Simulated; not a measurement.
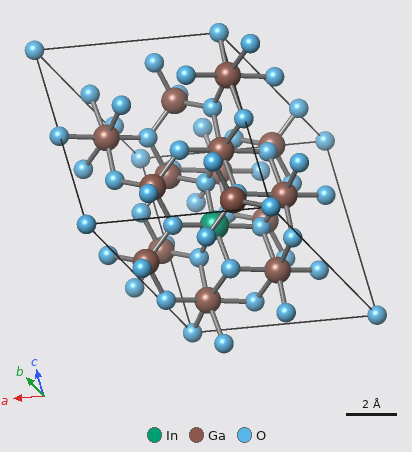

A defect cell of composition InGa$_{15}$O$_{24}$, before the relaxation. The picture is a ball-and-stick view of the cell of the calculation (origin shifted), seen from a free direction.

Level of theory: DFT PBEsol, scalar-relativistic, plane waves, PAW.

Settings: plane-wave cutoff 420 eV; k-point mesh 2 × 2 × 2; occupations gaussian; smearing width 0.02 eV; mesh shifted by (0.5, 0.5, 0.5); no spin polarisation; atoms relaxed in a fixed cell; force threshold 0.03 eV/Å; at most 40 steps.

```xyz
40
Lattice="4.7583 -1.5237 5.6478 6.1387 4.5710 0.0036 -1.3804 6.0946 5.6442" Properties=species:S:1:pos:R:3 pbc="T T T"
In    8.0020    7.6183    9.5189
Ga    3.2437    6.0946    3.8711
Ga    3.2437    0.0000    3.8711
Ga    3.2437    3.0473    3.8711
Ga    6.2728    3.0473    7.4245
Ga    1.5146    1.5237    1.7767
Ga    6.2728    6.0946    7.4245
Ga    6.2728    9.1420    7.4245
Ga    4.7449    4.5710    1.1578
Ga    3.3645    7.6183    6.8020
Ga    3.3645    1.5237    6.8020
Ga    3.3645    4.5710    6.8020
Ga    6.1520    1.5237    4.4936
Ga    4.7716    4.5710   10.1378
Ga    6.1520    4.5710    4.4936
Ga    6.1520    7.6183    4.4936
O     3.7774    3.0473    9.8474
O     5.1578    6.0946    4.2033
O     3.7774    6.0946    9.8474
O     5.1578    3.0473    4.2033
O     4.3587    3.0473    7.0923
O     5.7392    6.0946    1.4481
O     4.3587    6.0946    7.0923
O     5.7392    3.0473    1.4481
O     3.4084    4.5710    2.4702
O     3.4084    1.5237    2.4702
O     8.1667    6.0946    8.1180
O     2.0280    4.5710    8.1143
O     6.1081    7.6183    8.8254
O     6.1081    4.5710    8.8254
O     7.4886    4.5710    3.1813
O     1.3498    3.0473    3.1776
O     6.6361    7.6183    6.2675
O     6.6361    4.5710    6.2675
O     0.4974    6.0946    6.2639
O     6.6361    1.5237    6.2675
O     2.8804    4.5710    5.0280
O     2.8804    1.5237    5.0280
O     2.8804    7.6183    5.0280
O     9.0191    3.0473    5.0317
```

**Predict the outcome.**

The largest moves, 0.18 Å, are those of O39 and O40. O40 goes along [−1 0 2]. Largest moves by element: O 0.18 Å, Ga 0.08 Å, In 0.04 Å. The cell doesn't change. Some distances before and after: In1–O39 1.947 → 2.100 Å, In1–O29 2.017 → 2.162 Å, In1–O17 1.943 → 2.076 Å, In1–O27 2.076 → 2.197 Å. Bond angles that change, for instance: In1–O39–Ga10 121.6° → 114.8°, O28–Ga3–O40 80.9° → 86.5°, O27–Ga2–O39 80.9° → 86.4°. Over 3 accepted moves (4 points after the start) the energy falls by 1.122 eV per cell of the calculation. The largest force component goes from 3.5 to 0.0074 eV/Å. The line search rejected the trial step at point 2 of the run, counted from 0. Cost: 110 s on 8 threads of Arm Neoverse N1, on a shared host, peak memory 2 GiB.

History of the run:

```
step  E − E(0), meV/atom  largest force component, eV/Å      note
   0                0.00                         3.4510          
   1              -25.87                         0.7837          
   2              -23.06                         1.0336  rejected
   3              -28.05                         0.0553          
   4              -28.06                         0.0074
```

After the run, drawn alike:

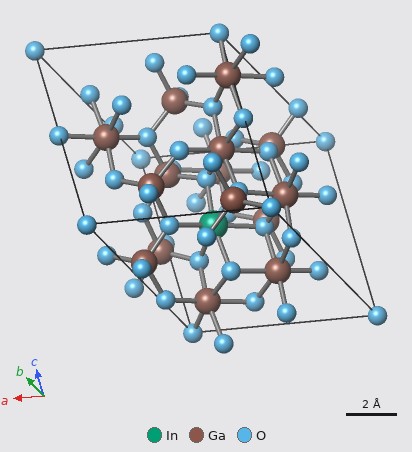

Limits of the set-up: the periodic images lie only 7.5 Å apart, so the values are limited by the cell's size.
